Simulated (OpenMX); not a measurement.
## Energy of Bi2Te3 along an even scaling of the cell

System: Bi2Te3 (R-3m, 5 atoms in the cell).
Method: Kohn-Sham DFT of a periodic cell, LDA, OpenMX 2013 LDA set, no spin polarisation (OpenMX 3.8.5).

The 7 runs differ only in the geometry, by an even scaling of the cell at fixed fractional positions. The structure derives from an entry of the Crystallography Open Database.

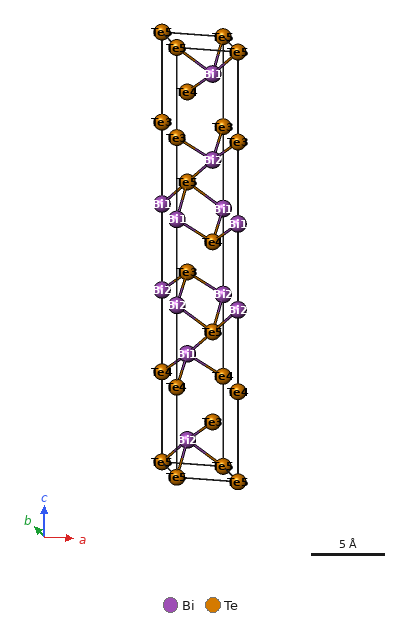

Figure 1. The structure of run 4 (ball-and-stick view of the cell 3 times as large as that of the calculation, set on its symmetry axes, seen slightly off an axis; atoms are numbered from 1 in the order of the input). An atom can appear more than once, as a periodic image.

## Input of run 4
```
System.CurrrentDirectory             ./
System.Name                          Bi2Te3
DATA.PATH                            ./DFT_DATA13
level.of.stdout                      1
level.of.fileout                     0
Species.Number                       2
<Definition.of.Atomic.Species
  Bi  Bi8.0-s3p2d2f1         Bi_CA13
  Te  Te7.0-s3p2d2f1         Te_CA13
Definition.of.Atomic.Species>

Atoms.Number                         5
Atoms.SpeciesAndCoordinates.Unit     FRAC
<Atoms.SpeciesAndCoordinates
    1  Bi    0.6000000000    0.6000000000    0.6000000000   7.500  7.500
    2  Bi    0.4000000000    0.4000000000    0.4000000000   7.500  7.500
    3  Te    0.7905000000    0.7905000000    0.7905000000   8.000  8.000
    4  Te    0.2095000000    0.2095000000    0.2095000000   8.000  8.000
    5  Te    0.0000000000    0.0000000000    0.0000000000   8.000  8.000
Atoms.SpeciesAndCoordinates>

Atoms.UnitVectors.Unit               Ang
<Atoms.UnitVectors
     2.1930000000    1.2661291403   10.1656666667
    -2.1930000000    1.2661291403   10.1656666667
     0.0000000000   -2.5322582807   10.1656666667
Atoms.UnitVectors>

scf.XcType                           LDA
scf.SpinPolarization                 off
scf.ElectronicTemperature            580.226
scf.energycutoff                     500.0
scf.maxIter                          100
scf.EigenvalueSolver                 band
scf.Kgrid                            7 7 7
scf.Mixing.Type                      rmm-diisk
scf.Init.Mixing.Weight               0.05
scf.Min.Mixing.Weight                0.001
scf.Max.Mixing.Weight                0.3
scf.Mixing.History                   25
scf.Mixing.StartPulay                8
scf.criterion                        1.0e-8
scf.stress.tensor                    on
MD.Type                              nomd
Band.dispersion                      on
Band.Nkpath                          9
<Band.kpath
   10   0.000000  0.000000  0.000000    0.500000  0.000000  0.000000  G L
    6   0.500000  0.000000  0.000000    0.500000  0.177008 -0.177008  L B1
   11   0.822992  0.500000  0.177008    0.500000  0.500000  0.500000  B Z
    4   0.500000  0.500000  0.500000    0.000000  0.000000  0.000000  Z G
   11   0.000000  0.000000  0.000000    0.338504  0.000000 -0.338504  G X
    5   0.661496  0.338504  0.000000    0.500000  0.500000  0.000000  Q F
    4   0.500000  0.500000  0.000000    0.661496  0.661496  0.177008  F P1
    9   0.661496  0.661496  0.177008    0.500000  0.500000  0.500000  P1 Z
    4   0.500000  0.000000  0.000000    0.822992  0.338504  0.338504  L P
Band.kpath>
```

Command:
```bash
openmx Bi2Te3.dat -nt 1 > Bi2Te3.std
```

Run 5 has the same physical settings and fractional positions; its lattice vectors (Å) are:
```
   2.207524    1.274514   10.232991
  -2.207524    1.274514   10.232991
   0.000000   -2.549029   10.232991
```

## Results, with one run withheld

```csv
run,volume per atom (Å³),"free energy per atom, from the lowest run given (meV)",gap on the mesh (eV)
1,31.839,18.24,0.13
2,32.517,6.97,0.14
3,33.194,1.04,0.16
4,33.871,0.00,0.17
5,34.549,?,?
6,35.226,10.55,0.19
7,35.904,21.14,0.20
```

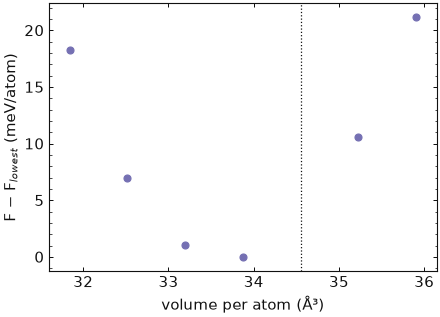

Figure 2. Free energy per atom of the runs given; the dotted line marks run 5.

Estimate the energy of run 5 from the others.

A cubic polynomial in V^(−2/3) (the Birch–Murnaghan form), fitted to the 6 runs given, misses them by at most 0.04 meV per atom. With x = V^(−2/3) − 0.09583 Å⁻², it reads F = −0.13756 − 134.34 x + 1.351e+06 x² + 4.4769e+06 x³ (meV per atom). At run 5 it gives 3.34 meV per atom, and the run itself gives 3.35. The fit has its minimum at 33.683 Å³ per atom, where V d²F/dV² gives 52.5 GPa. Cell shape and fractional positions are held, so this is the stiffness under even scaling; the relaxed bulk modulus wasn't computed and can be far lower in a crystal of layers, chains or molecules like this one. The gap on the mesh goes, without turning, from 0.13 eV in run 1 to 0.20 eV in run 7; run 5 has 0.18 eV. These are gaps of this functional on this mesh, which can miss the band edges; they aren't the measured gap.

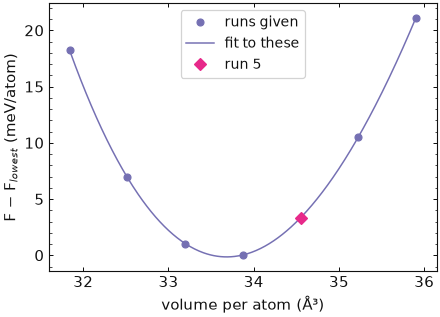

Figure 3. The fit and the withheld run.

## Some lines of the output (run 5)
```
[...]
  Cell_Volume =   1165.736596010333 (Bohr^3)
        Total energy (Hartree) at MD = 1
   kloop=0
   kloop=1
   kloop=171
```

Notes: Points of doubt noted for this run: few d functions beyond semicore. Spin–orbit coupling is left out, which matters for Bi. With a small basis of atomic orbitals these values can differ much from converged plane-wave results.

Wall time of the runs with 5 atoms in the input: LDA single point (6 runs), 4.8 to 6.1 min each; LDA band structure, 5.7 min. They ran on one thread of Intel Xeon 6975P-C (Granite Rapids). This isn't a like-for-like benchmark. The hosts were shared with other jobs.
